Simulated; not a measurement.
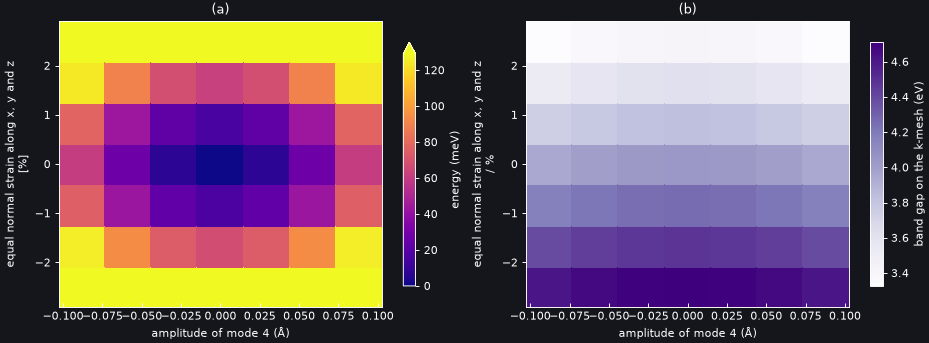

AlN (P6_3mc, No. 186; 4 atoms in the cell). The energy is mapped over a normal mode and a strain (zone-centre modes of the 4-atom cell of this scan) (x along [1 0 0], y along [1 2 0], z along [0 0 1] of the conventional cell). The first coordinate is: amplitude of mode 4 (237 cm⁻¹), largest displacement in the unstrained cell; the second: equal normal strain along x, y and z. Nothing is relaxed (the pattern is fixed in fractional coordinates). Grid: 7 × 7 points; 28 points were computed and 21 follow by symmetry. Points are written as (first, second). All energies are given in meV per cell relative to the lowest grid point. All numbers below come from an electronic-structure code, DFT PBE, scalar-relativistic, plane waves, PAW. Settings: cutoff 520 eV, k-mesh 9×9×6 in the order of the run's cell vectors, gaussian smearing 0.05 eV, no spin polarisation.

Panel (a) is the energy and panel (b) the computed band gap on the k-mesh on the same grid.

The picture shows one coloured cell a grid point, one colour for all values above the top of the scale.

Question: How does the band gap on the k-mesh vary over the map, and what is it at the lowest grid point?

Answer: It runs from 3.33 eV at (−0.088 Å, 2.50 %) to 4.71 eV at (0.000 Å, −2.50 %). At the lowest grid point, (0.000 Å, 0.00 %), it is 4.04 eV.

PAW datasets: the set soft_1.

A run of the calculation behind this (4 atoms in its input) took 5.3 min of wall time on one thread of Intel Xeon Platinum 8259CL (Skylake/Cascade Lake). The command was `dft run input.yaml --threads 1 --pin off --max-ram 2048MiB --backend cpu --events-out ev --progress --plain --runs-dir out`. The host was shared with other jobs. The program was a development build.
